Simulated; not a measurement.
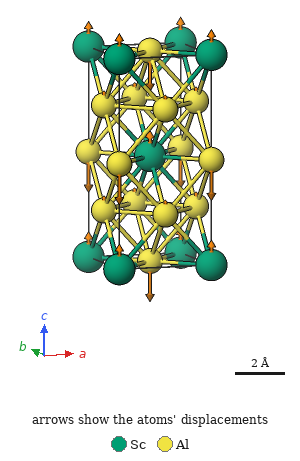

The lowest optical mode of solid ScAl$_{3}$ relaxed at 3 GPa, space group I4/mmm (No. 139), at the zone centre. The orange arrows give the relative displacements of the atoms. A ball-and-stick model of the conventional cell (2 times the calculation's cell), seen slightly off an axis. Lengths and directions refer to the drawn axes.

Theory: DFT PBE, scalar-relativistic, plane waves, PAW. (plane-wave cutoff 420 eV; k-point mesh 14 × 14 × 14; occupations fermi dirac; smearing width 0.15 eV; target pressure 3 GPa; no spin polarisation)

The frequencies depend somewhat on the k-mesh and the smearing.

Question: Is this crystal at a minimum with respect to the drawn distortion?

Answer: Yes: this softest mode has a real frequency, and so have all others here. That speaks for this wave vector alone: the rest of the zone isn't judged here. This is the A₂u mode at 149 cm⁻¹, the lowest optical level, infrared-active by symmetry. The Al (2b) sublattice moves against the Sc and Al (4d) sublattices, along c; the kinetic energy is shared as Al 78 %, Sc 22 %. In this calculation the crystal has no gap, so free carriers would screen its infrared response.

Cost: the PBE phonon run behind this needed 5.1 min on one thread of Intel Xeon Platinum 8259CL (Skylake/Cascade Lake), with a peak memory of 1.7 GiB. The command was `dft run input.yaml --threads 1 --pin off --max-ram 3072MiB --backend cpu --events-out ev --progress --plain --runs-dir out`. The host was shared, and the program was a development build.
